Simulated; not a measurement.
System: KY₂CuS₄, space group Cmcm, 16 atoms in the cell.

Space group Cmcm (No. 63). a = 4.009 Å, b = 13.554 Å, c = 13.882 Å, α = 90.00°, β = 90.00°, γ = 90.00°
```tsv
atom	site	symmetry	x	y	z
S	8f	m..	0.5000	0.7643	0.6106
Y	8f	m..	0.5000	0.8658	0.0631
S	4a	2/m..	0.0000	0.0000	0.0000
K	4c	m2m	0.5000	0.6101	0.2500
S	4c	m2m	0.5000	0.9325	0.2500
Cu	4c	m2m	0.0000	0.8374	0.2500
```

Computed with an electronic-structure code: DFT with PBE, PAW plane waves, no spin polarisation, 7×7×2 k mesh, 420 eV cutoff, Fermi-Dirac smearing of 0.1 eV.

What will the density of states look like?

There is a gap; over the k points computed it is 1.04 eV. By projected weight, the top eV of the valence band is Cu 3d (50 %) and S 3p (40 %); the bottom eV of the conduction band is Y 4d (85 %) and S 3p (15 %). The upper group of valence states starts about 4.8 eV under the valence-band top (which lies at −0.6 eV on this axis), with a gap beneath it; it holds about 68 electrons a cell. Over the range shown, the centre of the Cu 3d weight lies 2.2 eV below the Fermi level, and the shell is essentially full.

The atoms aren't at rest in this cell (largest force 0.3 eV/Å), so the relaxed material can differ.

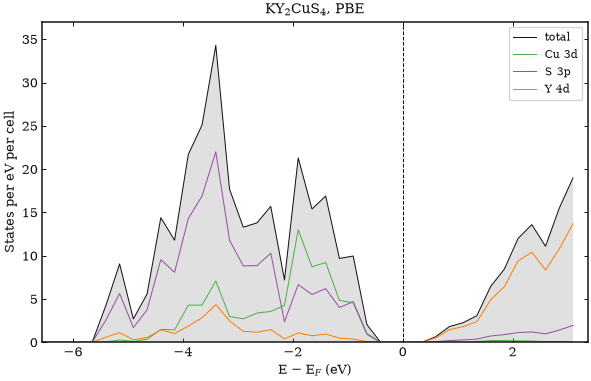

Density of states. Energies are counted from the Fermi level. The partial curves are projected on Löwdin-orthogonalised atomic shells.

Cost: the run behind this (16 atoms in its input) took 3.1 min of wall time on one thread of Arm Neoverse V2. Launch command: `dft run input.yaml --threads 1 --pin off --max-ram 2560MiB --backend cpu --events-out ev --progress --plain --runs-dir out`. The host was shared, so the time is rough. The program was a development build.
